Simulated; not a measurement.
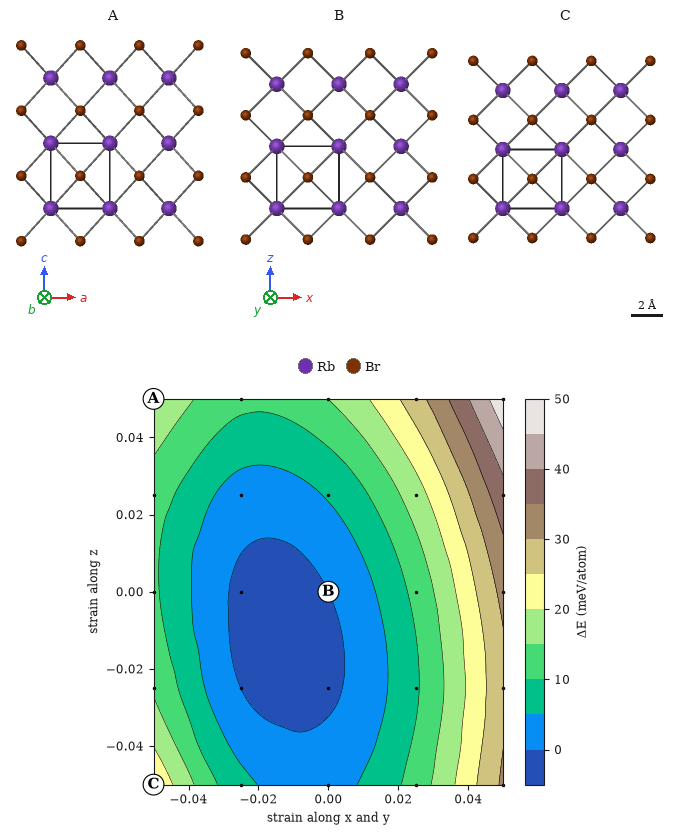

A scan of a crystal of RbBr (Pm-3m): the cell is strained equally along x and y and separately along z, with the atoms kept at their fractional coordinates. x, y and z are the Cartesian axes of the input. The map is interpolated between the computed points (dots). The lettered frames are marked on it. A ball-and-stick model of the cell of the calculation, repeated 2 × 1 × 2 with one cell outlined, seen along the b axis.

These are results of an electronic-structure code, DFT PBEsol, scalar-relativistic, plane waves, PAW, not measurements. (plane-wave cutoff 420 eV; k-point mesh 6 × 6 × 6; occupations gaussian; smearing width 0.05 eV; no spin polarisation). Energies (free energies at the smearing named) are counted from the cell as listed in its source, which wasn't relaxed.

> What does the map show?

In pairs of (strain along x and y; strain along z): the lowest computed point lies at (−0.025, 0.000) (−1.0 meV/atom), the highest at (0.050, 0.050) (48.4 meV/atom). The valley is tilted: raising the in-plane strain is made harder by raising the strain along z. Over the ranges scanned the energy rises more along the first axis, the in-plane strain. The pressure runs from −2.0 GPa at (0.050, 0.050) to 2.6 GPa at (−0.050, −0.050). The frames lie at A (−0.050, 0.050): 19.1 meV/atom, B (0.000, 0.000): 0.0 meV/atom, C (−0.050, −0.050): 24.2 meV/atom.

Cost: 25 of the runs behind this (PBEsol single point; inputs of 2 atoms) took 1.4 to 2.7 s of wall time each (median 2.4 s), on one thread (processor not recorded). Launch command: `dft run input.yaml --threads 1 --pin off --max-ram 1228MiB --backend cpu --events-out ev --progress --plain --runs-dir out`. The program was a development build.
